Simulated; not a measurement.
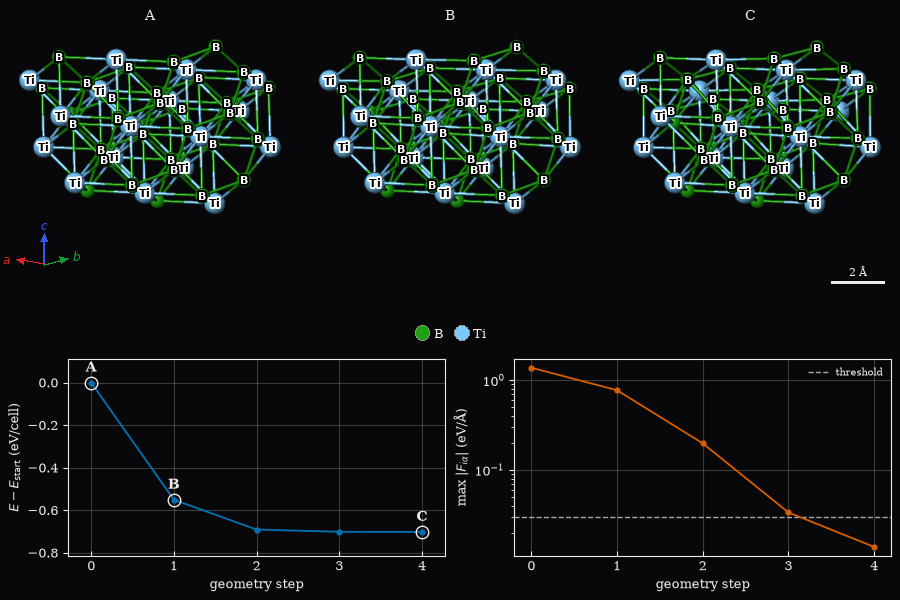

Frames of a constrained relaxation of a slab of composition TiB₂ (cut from the P6/mmm phase), marked on the history of the run. The picture is a ball-and-stick view of the atoms within 5.0 Å of the atom that moves most (axes of the cell of the calculation, outlined in the plane, without the vacuum), seen from a free direction.

Case: clean slab, lower planes held. The slab is the (1 0 1) face of TiB2. 24 atoms are held fixed.

Level of theory: DFT PBE+D3(BJ), scalar-relativistic, plane waves, PAW. Set-up: plane-wave cutoff 420 eV; k-point mesh 4 × 3 × 1; occupations gaussian; smearing width 0.1 eV; no spin polarisation; dipole correction; atoms relaxed in a fixed cell; force threshold 0.03 eV/Å; at most 70 steps.

Describe the path.

The largest moves, 0.12 Å, are those of B atoms. By element the largest moves are B 0.12 Å, Ti 0.02 Å. The cell stays as it was. Near-neighbour distances that change, for instance: B–Ti 2.353 → 2.465 Å, B–Ti 2.353 → 2.258 Å, B–Ti 2.353 → 2.444 Å, B–B 1.734 → 1.813 Å. Among the angles between lasting bonds that change: B–B–Ti 137.5° → 145.3°, Ti–B–B 68.4° → 73.6°, B–B–B 120.0° → 124.3°. Over 4 geometry steps the energy falls by 0.702 eV per cell of the calculation. The largest force component left free by the constraints goes from 1.4 to 0.014 eV/Å. From step 0 to 1: B atoms move most (0.09 Å), energy −0.551 eV per cell of the calculation. From step 1 to 4: B atoms move most (0.08 Å), energy −0.151 eV per cell of the calculation.

```csv
step,"E − E(0), meV/atom","largest force component, eV/Å"
0,0.00,1.3823
1,-11.47,0.7753
2,-14.39,0.1981
3,-14.61,0.0335
4,-14.62,0.0138
```

Timing: the PBE+D3(BJ) relaxation behind this (48 atoms in its input) took 2.9 min on 4 threads of Intel Xeon Platinum 8488C (Sapphire Rapids), with a peak memory of 4.4 GiB. Command: `dft run input.yaml --threads 4 --pin off --max-ram 12288MiB --backend cpu --events-out ev --progress --plain --runs-dir out`. The host was shared, so the time is rough. The program was a development build.
